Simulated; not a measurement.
# Geometry relaxation of InP (part 2 of 2)

Continued. System: InP (F-43m, 2 atoms in the cell). Method: DFT, LDA, plane waves, PAW, no spin polarisation; cutoff 420 eV, 1×1×1 k-mesh, Gaussian smearing of 0.02 eV. The structure derives from an entry of the Crystallography Open Database. Some settings of this run were made unusual or wrong on purpose.

Geometry of the input (Å; fractional positions):
```
0.0000  2.9800  2.9800
2.9800  0.0000  2.9800
2.9800  2.9800  0.0000
In 0.0000  0.0000  0.0000
P  0.2500  0.2500  0.2500
```

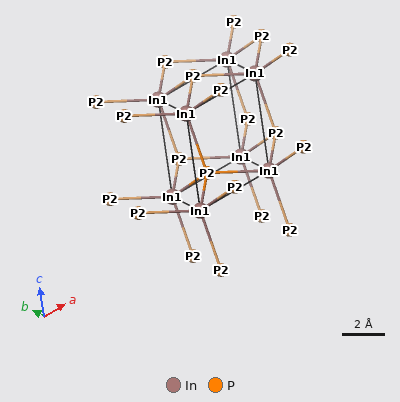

Fig. 1: The geometry at step 5 of the log (ball-and-stick view of the cell of the calculation, seen slightly off an axis; neighbours outside the cell are drawn fainter; atoms are numbered from 1 in the order of the input).

Log, continued:
```
relax step   9: F+E_penalty+E_count = -6176.37948525 eV  Δ(F+E_penalty+E_count) = -2.634e-1 eV  max|allowed force component| = 1.034e-24 eV/Å  Δτ_max = 0.0000 Å  P = +3.465 GPa  Ω = 111.595 Å³  energy of the carried Pulay correction = -1.232e-3 eV  (10 SCF iters, dr2 threshold 2.00e-7 eV, accepted)
Crystal: 2 atoms, lattice volume = 124.813 Å³
Basis set: ecut = 420 eV, 2421 PW (Γ)
preconditioner: auto → LDOS  [insulator: Δε(μ)=2.419 eV  Ē_g=10.950 eV  σ=0.020 eV  W_gap=0.67  n_scr=14 (ndim 8)  ℏωp=14.1 eV  f_vac=0.325  D(μ)=154.26/eV (n_scr^D=7118)  ε∞_Penn≈2.7  β→1.0]
SCF 10 converged in 10 iterations: F = -6176.576777 eV  dr2 = 2.59e-9
relax step  10: F+E_penalty+E_count = -6176.57677740 eV  Δ(F+E_penalty+E_count) = -1.973e-1 eV  max|allowed force component| = 5.273e-24 eV/Å  Δτ_max = 0.0000 Å  P = +1.538 GPa  Ω = 124.813 Å³  energy of the carried Pulay correction = -3.733e-3 eV  (10 SCF iters, dr2 threshold 2.00e-7 eV, accepted)
Crystal: 2 atoms, lattice volume = 137.801 Å³
Basis set: ecut = 420 eV, 2733 PW (Γ)
preconditioner: auto → LDOS  [insulator: Δε(μ)=2.300 eV  Ē_g=10.893 eV  σ=0.020 eV  W_gap=0.67  n_scr=14 (ndim 8)  ℏωp=13.4 eV  f_vac=0.348  D(μ)=154.26/eV (n_scr^D=6734)  ε∞_Penn≈2.5  β→1.0]
SCF 11 converged in 9 iterations: F = -6176.647612 eV  dr2 = 4.32e-8
relax step  11: F+E_penalty+E_count = -6176.64761198 eV  Δ(F+E_penalty+E_count) = -7.083e-2 eV  max|allowed force component| = 2.361e-24 eV/Å  Δτ_max = 0.0000 Å  P = +0.340 GPa  Ω = 137.801 Å³  energy of the carried Pulay correction = -5.823e-3 eV  (9 SCF iters, dr2 threshold 2.00e-7 eV, accepted)
Crystal: 2 atoms, lattice volume = 144.222 Å³
Basis set: ecut = 420 eV, 2741 PW (Γ)
preconditioner: auto → LDOS  [insulator: Δε(μ)=2.270 eV  Ē_g=10.881 eV  σ=0.020 eV  W_gap=0.67  n_scr=14 (ndim 8)  ℏωp=13.1 eV  f_vac=0.350  D(μ)=154.26/eV (n_scr^D=6566)  ε∞_Penn≈2.5  β→1.0]
SCF 12 converged in 9 iterations: F = -6176.650997 eV  dr2 = 2.18e-8
relax step  12: F+E_penalty+E_count = -6176.65099706 eV  Δ(F+E_penalty+E_count) = -3.385e-3 eV  max|allowed force component| = 6.066e-24 eV/Å  Δτ_max = 0.0000 Å  P = -0.116 GPa  Ω = 144.222 Å³  energy of the carried Pulay correction = -6.739e-3 eV  (9 SCF iters, dr2 threshold 2.00e-7 eV, accepted)
Crystal: 2 atoms, lattice volume = 142.595 Å³
preconditioner: auto → LDOS  [insulator: Δε(μ)=2.320 eV  Ē_g=10.906 eV  σ=0.020 eV  W_gap=0.67  n_scr=14 (ndim 8)  ℏωp=13.2 eV  f_vac=0.341  D(μ)=154.26/eV (n_scr^D=6614)  ε∞_Penn≈2.5  β→1.0]
SCF 13 converged in 8 iterations: F = -6176.651843 eV  dr2 = 2.05e-8
relax step  13: F+E_penalty+E_count = -6176.65184305 eV  Δ(F+E_penalty+E_count) = -8.460e-4 eV  max|allowed force component| = 9.582e-24 eV/Å  Δτ_max = 0.0000 Å  P = -0.006 GPa  Ω = 142.595 Å³  energy of the carried Pulay correction = -6.514e-3 eV  (8 SCF iters, dr2 threshold 3.37e-8 eV, accepted)
preconditioner: auto → LDOS  [insulator: Δε(μ)=2.313 eV  Ē_g=10.902 eV  σ=0.020 eV  W_gap=0.67  n_scr=14 (ndim 8)  ℏωp=13.2 eV  f_vac=0.337  D(μ)=154.26/eV (n_scr^D=6614)  ε∞_Penn≈2.5  β→1.0]
SCF 14 converged in 10 iterations: F = -6176.670449 eV  dr2 = 2.96e-12
relax step  14: F+E_penalty+E_count = -6176.67044920 eV  Δ(F+E_penalty+E_count) = -1.861e-2 eV  max|allowed force component| = 1.534e-24 eV/Å  Δτ_max = 0.0000 Å  P = +0.206 GPa  Ω = 142.595 Å³  stress off target by 2.06e-1 GPa  SCF on the basis re-selected at this cell (its energy is not comparable with the rows above)  (10 SCF iters)
basis re-selected at this cell: Δ(F+E_penalty+E_count) = -1.861e-2 eV, ΔP = +0.211 GPa vs the last step (what re-selecting the basis moved, of the pressure what is left beyond the Pulay correction that the steps carried, after the strain that the cell walked since its last selection, with what the two solves' SCF thresholds leave and, on support functions, any second-order correction that the steps lacked; it is no measure of the basis error at this ecutwfc). The dense FFT grid was sized anew with the basis: this SCF ran on 40×40×40 points, the steps before it on 36×36×36, so part of this shift can come from that change (see relax.cell in the input reference). This SCF's stress stands 2.06e-1 GPa from its target on what of the cell is left free (relax.cell.stress_tol is 5.00e-2 GPa) and its largest allowed force component is 1.53e-24 eV/Å (relax.f_tol is 5.00e-3 eV/Å): not within both, so this SCF does not close the relaxation
Crystal: 2 atoms, lattice volume = 145.614 Å³
preconditioner: auto → LDOS  [insulator: Δε(μ)=2.269 eV  Ē_g=10.880 eV  σ=0.020 eV  W_gap=0.67  n_scr=14 (ndim 8)  ℏωp=13.1 eV  f_vac=0.347  D(μ)=154.26/eV (n_scr^D=6422)  ε∞_Penn≈2.4  β→1.0]
SCF 15 converged in 8 iterations: F = -6176.672672 eV  dr2 = 2.63e-8
relax step  15: F+E_penalty+E_count = -6176.67267217 eV  Δ(F+E_penalty+E_count) = -2.223e-3 eV  max|allowed force component| = 2.619e-23 eV/Å  Δτ_max = 0.0000 Å  P = +0.057 GPa  Ω = 145.614 Å³  energy of the carried Pulay correction = -2.240e-4 eV  (8 SCF iters, dr2 threshold 1.06e-7 eV, accepted)
Crystal: 2 atoms, lattice volume = 146.799 Å³
Basis set: ecut = 420 eV, 2837 PW (Γ)
preconditioner: auto → LDOS  [insulator: Δε(μ)=2.264 eV  Ē_g=10.878 eV  σ=0.020 eV  W_gap=0.67  n_scr=14 (ndim 8)  ℏωp=13.0 eV  f_vac=0.348  D(μ)=154.26/eV (n_scr^D=6422)  ε∞_Penn≈2.4  β→1.0]
SCF 16 converged in 8 iterations: F = -6176.672796 eV  dr2 = 3.95e-9
relax step  16: F+E_penalty+E_count = -6176.67279555 eV  Δ(F+E_penalty+E_count) = -1.234e-4 eV  max|allowed force component| = 1.516e-24 eV/Å  Δτ_max = 0.0000 Å  P = +0.003 GPa  Ω = 146.799 Å³  energy of the carried Pulay correction = -3.214e-4 eV  (8 SCF iters, dr2 threshold 8.07e-9 eV, accepted)
iter 1 solved again at ethr=4.03e-7 eV; its pass at ethr=3.10e-3 eV (dr2=7.25e-5 eV) is discarded
SCF iter   1: F=—  HF=-6176.673087 eV  |F-HF|=—  |Δ(HF+E_count)|=         —  Δρ=2.64e-5  dr2=1.56e-7  ethr=4.03e-7  ⟨swp⟩=4.0  Hψ=113  notcnv=0
preconditioner: auto → LDOS  [insulator: Δε(μ)=2.268 eV  Ē_g=10.880 eV  σ=0.020 eV  W_gap=0.67  n_scr=14 (ndim 8)  ℏωp=13.0 eV  f_vac=0.347  D(μ)=154.26/eV (n_scr^D=6422)  ε∞_Penn≈2.4  β→1.0]
SCF iter   2: F=—  HF=-6176.673102 eV  |F-HF|=—  |Δ(HF+E_count)|=   1.59e-5  Δρ=9.40e-6  dr2=8.83e-8  ethr=8.66e-10  ⟨swp⟩=3.0  Hψ=24  notcnv=0
SCF iter   3: F=—  HF=-6176.673102 eV  |F-HF|=—  |Δ(HF+E_count)|=   4.65e-8  Δρ=2.32e-6  dr2=4.59e-9  ethr=4.91e-10  ⟨swp⟩=2.0  Hψ=20  notcnv=0
SCF iter   4: F=—  HF=-6176.673102 eV  |F-HF|=—  |Δ(HF+E_count)|=  3.97e-10  Δρ=4.12e-7  dr2=1.80e-10  ethr=2.55e-11  ⟨swp⟩=2.0  Hψ=23  notcnv=0
SCF iter   5: F=—  HF=-6176.673102 eV  |F-HF|=—  |Δ(HF+E_count)|=  1.37e-10  Δρ=1.00e-7  dr2=3.88e-11  ethr=1.00e-12  ⟨swp⟩=7.0  Hψ=71  notcnv=0
SCF iter   6: F=—  HF=-6176.673102 eV  |F-HF|=—  |Δ(HF+E_count)|=  5.46e-12  Δρ=8.36e-8  dr2=3.30e-11  ethr=1.00e-12  ⟨swp⟩=5.0  Hψ=48  notcnv=0
SCF iter   7: F=—  HF=-6176.673102 eV  |F-HF|=—  |Δ(HF+E_count)|=    0.00e0  Δρ=7.95e-8  dr2=3.08e-11  ethr=1.00e-12  ⟨swp⟩=1.0  Hψ=13  notcnv=0
SCF iter   8: F=—  HF=-6176.673102 eV  |F-HF|=—  |Δ(HF+E_count)|=  2.73e-12  Δρ=6.67e-8  dr2=2.19e-11  ethr=1.00e-12  ⟨swp⟩=1.0  Hψ=13  notcnv=0
SCF iter   9: F=-6176.673102 eV  HF=-6176.673102 eV  |F-HF|=9.09e-13  |Δ(HF+E_count)|=  1.82e-12  Δρ=1.97e-8  dr2=1.88e-12  ethr=1.00e-12  ⟨swp⟩=5.0  Hψ=51  notcnv=0
SCF 17 converged in 9 iterations: F = -6176.673102 eV  dr2 = 1.88e-12
relax step  17: F+E_penalty+E_count = -6176.67310235 eV  Δ(F+E_penalty+E_count) = -3.068e-4 eV  max|allowed force component| = 1.482e-24 eV/Å  Δτ_max = 0.0000 Å  P = +0.002 GPa  Ω = 146.799 Å³  stress off target by 2.36e-3 GPa  SCF on the basis re-selected at this cell (its energy is not comparable with the rows above)  (9 SCF iters)
basis re-selected at this cell: Δ(F+E_penalty+E_count) = -3.068e-4 eV, ΔP = -0.001 GPa vs the last step (what re-selecting the basis moved, of the pressure what is left beyond the Pulay correction that the steps carried, after the strain that the cell walked since its last selection, with what the two solves' SCF thresholds leave and, on support functions, any second-order correction that the steps lacked; it is no measure of the basis error at this ecutwfc). This SCF's stress stands 2.36e-3 GPa from its target on what of the cell is left free (relax.cell.stress_tol is 5.00e-2 GPa) and its largest allowed force component is 1.48e-24 eV/Å (relax.f_tol is 5.00e-3 eV/Å): within both
SCF converged after 9 iterations
Free energy (F): -6176.673102 eV
Harris-Foulkes:  -6176.673102 eV  (|F-HF|=9.09e-13)
Internal energy: -6176.642250 eV  (E = F + TS)
E sigma→0 (E₀):  -6176.657676 eV
Entropy (-TS):   -0.030852 eV (-15.426 meV/atom)
Fermi energy:    -0.339919 eV
--- Per-component energies (eV) ---
  E_band       = -178.469348
  E_kinetic    = 305.243071
  E_local      = -1995.710928  (includes V_loc(G=0)·N_el)
  E_nonlocal   = 404.997019
  E_hartree    = 782.200037
  E_xc         = -269.034572
  E_vxc        = -154.161509  (∫ρ·V_xc dr)
  E_paw        = -4550.349909  (= ΣΔE_a)
  E_vpaw       = -303.237111  (= ΣTr[D̂ρ^β])
  E_aug_tail   = 0.000028  (compensation charges beyond the density's cutoff)
  E_ewald      = -854.388883
  E_core_change = 0.401888  (= ΣΔE_core)
  E_smearing   = -0.030852  (= −TS)
  E_closure    = -0.000000  (closes the sum)
  Σ components = -6176.673102   (vs F -6176.673102, Δ=0.00e0)
--- Forces (eV/Å), atoms counted from 1 ---
  atom   1  In    -0.00000000     0.00000000     0.00000000
  atom   2  P     -0.00000000     0.00000000     0.00000000
  max |Σ_I F_I| component: 5.86e-24 eV/Å
--- Stress (GPa, compression-positive) ---
        0.002363      -0.000000      -0.000000
       -0.000000       0.002363      -0.000000
       -0.000000      -0.000000       0.002363
  P = ⅓ Tr σ = 0.0024 GPa (0.024 kbar)
--- Band table (eV) ---
  k-point 0: bands = ["-15.1482", "-15.1482", "-15.1439", "-15.1439", "-15.1439", "-8.4478", "-4.3667", "-0.3460", "-0.3460", "-0.3460", "1.9219", "1.9219", "1.9219"]
--- Relaxed structure (14 steps of the walk, 14 accepted, 3 SCFs on fresh bases) ---
  F+E_penalty+E_count = -6176.67310235 eV   max|allowed force component| = 1.482e-24 eV/Å   (the final SCF, on the basis selected at the relaxed cell)
  cell:  # Å, volume = 146.7993 Å³
    - [-1.4559957498716228e-33, 4.186952457308184, 4.186952457308183]
    - [4.186952457308183, -4.331532228167153e-33, 4.186952457308183]
    - [4.186952457308183, 4.186952457308184, -4.6868026367271776e-33]
  atoms:
    - { symbol: In, position: [1.150942675952787e-34, -1.3866496313691536e-34, -1.0864358629963148e-34] }
    - { symbol: P, position: [0.25, 0.25, 0.25] }
```

Trajectory as extended XYZ (Å, eV, eV/Å), 17 frames, from step=1 to step=17:
```
2
Lattice="0.0000 2.9800 2.9800 2.9800 0.0000 2.9800 2.9800 2.9800 0.0000" Properties=species:S:1:pos:R:3:forces:R:3 step=1 energy=-6169.02894 pressure_GPa=62.31
In    0.0000    0.0000    0.0000    0.0000   0.0000   0.0000
P     1.4900    1.4900    1.4900    0.0000   0.0000   0.0000
2
Lattice="0.0000 3.1253 3.1253 3.1253 0.0000 3.1253 3.1253 3.1253 0.0000" Properties=species:S:1:pos:R:3:forces:R:3 step=2 energy=-6171.59628 pressure_GPa=40.75
In    0.0000    0.0000    0.0000    0.0000   0.0000   0.0000
P     1.5627    1.5627    1.5627    0.0000   0.0000   0.0000
2
Lattice="0.0000 3.2706 3.2706 3.2706 0.0000 3.2706 3.2706 3.2706 0.0000" Properties=species:S:1:pos:R:3:forces:R:3 step=3 energy=-6173.41854 pressure_GPa=25.96
In    0.0000    0.0000    0.0000    0.0000   0.0000   0.0000
P     1.6353    1.6353    1.6353    0.0000   0.0000   0.0000
2
Lattice="0.0000 3.4159 3.4159 3.4159 0.0000 3.4159 3.4159 3.4159 0.0000" Properties=species:S:1:pos:R:3:forces:R:3 step=4 energy=-6174.65613 pressure_GPa=15.51
In    0.0000    0.0000    0.0000    0.0000   0.0000   0.0000
P     1.7079    1.7079    1.7079    0.0000   0.0000   0.0000
2
Lattice="0.0000 3.5611 3.5611 3.5611 0.0000 3.5611 3.5611 3.5611 0.0000" Properties=species:S:1:pos:R:3:forces:R:3 step=5 energy=-6175.40209 pressure_GPa=7.44
In    0.0000    0.0000    0.0000    0.0000   0.0000   0.0000
P     1.7806    1.7806    1.7806    0.0000   0.0000   0.0000
2
Lattice="0.0000 3.7043 3.7043 3.7043 0.0000 3.7043 3.7043 3.7043 0.0000" Properties=species:S:1:pos:R:3:forces:R:3 step=6 energy=-6175.66888 pressure_GPa=0.26
In    0.0000    0.0000    0.0000    0.0000   0.0000   0.0000
P     1.8521    1.8521    1.8521    0.0000   0.0000   0.0000
2
Lattice="0.0000 3.7099 3.7099 3.7099 0.0000 3.7099 3.7099 3.7099 0.0000" Properties=species:S:1:pos:R:3:forces:R:3 step=7 energy=-6175.66915 pressure_GPa=-0.02
In    0.0000    0.0000    0.0000    0.0000   0.0000   0.0000
P     1.8549    1.8549    1.8549    0.0000   0.0000   0.0000
2
Lattice="0.0000 3.7099 3.7099 3.7099 0.0000 3.7099 3.7099 3.7099 0.0000" Properties=species:S:1:pos:R:3:forces:R:3 step=8 energy=-6176.11608 pressure_GPa=5.63
In    0.0000    0.0000    0.0000    0.0000   0.0000   0.0000
P     1.8549    1.8549    1.8549    0.0000   0.0000   0.0000
2
Lattice="0.0000 3.8212 3.8212 3.8212 0.0000 3.8212 3.8212 3.8212 0.0000" Properties=species:S:1:pos:R:3:forces:R:3 step=9 energy=-6176.37949 pressure_GPa=3.47
In    0.0000    0.0000    0.0000    0.0000   0.0000   0.0000
P     1.9106    1.9106    1.9106    0.0000   0.0000   0.0000
2
Lattice="0.0000 3.9665 3.9665 3.9665 0.0000 3.9665 3.9665 3.9665 0.0000" Properties=species:S:1:pos:R:3:forces:R:3 step=10 energy=-6176.57678 pressure_GPa=1.54
In    0.0000    0.0000    0.0000    0.0000   0.0000   0.0000
P     1.9833    1.9833    1.9833    0.0000   0.0000   0.0000
2
Lattice="0.0000 4.0996 4.0996 4.0996 0.0000 4.0996 4.0996 4.0996 0.0000" Properties=species:S:1:pos:R:3:forces:R:3 step=11 energy=-6176.64761 pressure_GPa=0.34
In    0.0000    0.0000    0.0000    0.0000   0.0000   0.0000
P     2.0498    2.0498    2.0498    0.0000   0.0000   0.0000
2
Lattice="0.0000 4.1623 4.1623 4.1623 0.0000 4.1623 4.1623 4.1623 0.0000" Properties=species:S:1:pos:R:3:forces:R:3 step=12 energy=-6176.65100 pressure_GPa=-0.12
In    0.0000    0.0000    0.0000    0.0000   0.0000   0.0000
P     2.0812    2.0812    2.0812    0.0000   0.0000   0.0000
2
Lattice="0.0000 4.1466 4.1466 4.1466 0.0000 4.1466 4.1466 4.1466 0.0000" Properties=species:S:1:pos:R:3:forces:R:3 step=13 energy=-6176.65184 pressure_GPa=-0.01
In    0.0000    0.0000    0.0000    0.0000   0.0000   0.0000
P     2.0733    2.0733    2.0733    0.0000   0.0000   0.0000
2
Lattice="0.0000 4.1466 4.1466 4.1466 0.0000 4.1466 4.1466 4.1466 0.0000" Properties=species:S:1:pos:R:3:forces:R:3 step=14 energy=-6176.67045 pressure_GPa=0.21
In    0.0000    0.0000    0.0000    0.0000   0.0000   0.0000
P     2.0733    2.0733    2.0733    0.0000   0.0000   0.0000
2
Lattice="0.0000 4.1757 4.1757 4.1757 0.0000 4.1757 4.1757 4.1757 0.0000" Properties=species:S:1:pos:R:3:forces:R:3 step=15 energy=-6176.67267 pressure_GPa=0.06
In    0.0000    0.0000    0.0000    0.0000   0.0000   0.0000
P     2.0878    2.0878    2.0878    0.0000   0.0000   0.0000
2
Lattice="0.0000 4.1870 4.1870 4.1870 0.0000 4.1870 4.1870 4.1870 0.0000" Properties=species:S:1:pos:R:3:forces:R:3 step=16 energy=-6176.67280 pressure_GPa=0.00
In    0.0000    0.0000    0.0000    0.0000   0.0000   0.0000
P     2.0935    2.0935    2.0935    0.0000   0.0000   0.0000
2
Lattice="0.0000 4.1870 4.1870 4.1870 0.0000 4.1870 4.1870 4.1870 0.0000" Properties=species:S:1:pos:R:3:forces:R:3 step=17 energy=-6176.67310 pressure_GPa=0.00
In    0.0000    0.0000    0.0000    0.0000   0.0000   0.0000
P     2.0935    2.0935    2.0935    0.0000   0.0000   0.0000
```

Outcome:

```json
{"quantity": "outcome", "value": "converged"}
{"quantity": "space group (tolerance 0.01 Å)", "value": "F-43m (216)"}
{"quantity": "electrons treated", "value": "18"}
{"quantity": "free energy", "value": "−6176.6731 eV"}
{"quantity": "Fermi energy", "value": "−0.340 eV"}
{"quantity": "gap on the k-point mesh", "value": "none (metallic)"}
{"quantity": "pressure", "value": "0.00 GPa"}
{"quantity": "final volume", "value": "146.80 Å³"}
{"quantity": "largest force (length of the vector) at the end", "value": "under 0.001 eV/Å"}
{"quantity": "final cell", "value": "a = 5.921 Å, b = 5.921 Å, c = 5.921 Å, α = 60.00°, β = 60.00°, γ = 60.00°"}
{"quantity": "hardware", "value": "1 thread of Intel Xeon @ 2.70GHz, 189 GiB of memory available, shared host"}
{"quantity": "wall time", "value": "12 s"}
{"quantity": "peak memory", "value": "0.33 GiB"}
```

This input holds a deliberate fault: one k-point for a small cell (`kpoints.mp_grid.grid`). One point cannot sample the zone of a small cell. The program still converged; that alone doesn't make its numbers results for the intended system.
